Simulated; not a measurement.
System: CSO, space group Cm (No. 8), 3 atoms in the primitive cell; a = 4.46 Å, b = 4.46 Å, c = 4.24 Å, α = 97.34°, β = 97.34°, γ = 108.73°. The share of exact exchange is varied in an unscreened hybrid of r2SCAN base. Method: built-in PAW, no spin polarisation, no spin-orbit coupling, 4×4×4 k mesh, 500 eV cutoff.

At 25 % the lowest conduction levels at the points plotted lie 7.28 eV (X), 7.31 eV (Γ), 7.36 eV (N) and 7.53 eV (M) above the valence top at M.

> How does each level move from 10 % to 50 %?

X rises by 3.06 eV, Γ rises by 3.08 eV, N rises by 3.08 eV and M rises by 3.17 eV. Straight lines have slopes of +0.77 at X, +0.77 at Γ, +0.77 at N and +0.79 at M (eV for each 10 % of exact exchange).

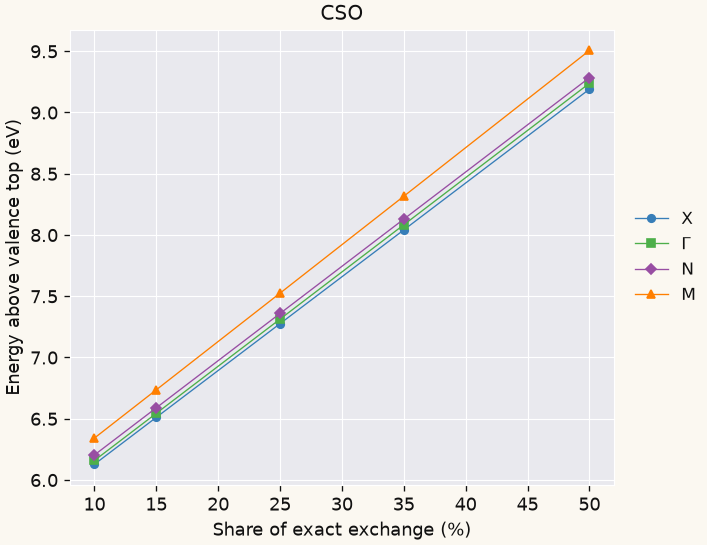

Lowest conduction level at each named k point, counted from the valence-band top at M. In reduced coordinates of the cell that was run, X is (0.5, −0.5, 0), N is (0.5, 0, −0.5) and M is (0.5, 0, 0).

| exact exchange | X (eV) | Γ (eV) | N (eV) | M (eV) |
| --- | --- | --- | --- | --- |
| 10 % | 6.13 | 6.16 | 6.20 | 6.34 |
| 15 % | 6.51 | 6.54 | 6.59 | 6.74 |
| 25 % | 7.28 | 7.31 | 7.36 | 7.53 |
| 35 % | 8.04 | 8.08 | 8.13 | 8.32 |
| 50 % | 9.19 | 9.24 | 9.28 | 9.51 |

The PAW data sets were made with another functional. The cell comes from a database of computed structures, and whether it is the stable form of this composition wasn't checked. Shares of exact exchange of 40 % or more usually overstate gaps.

Cost: 5 timed runs behind this (inputs of 3 atoms) took 57 to 73 s of wall time each (median 61 s), on 2 threads of Arm Neoverse V1. Launch command: `dft run input.yaml --threads 2 --pin off --max-ram 5632MiB --backend cpu --events-out ev --progress --plain --runs-dir out`. The hosts were shared, so the times are rough. The program was a development build.
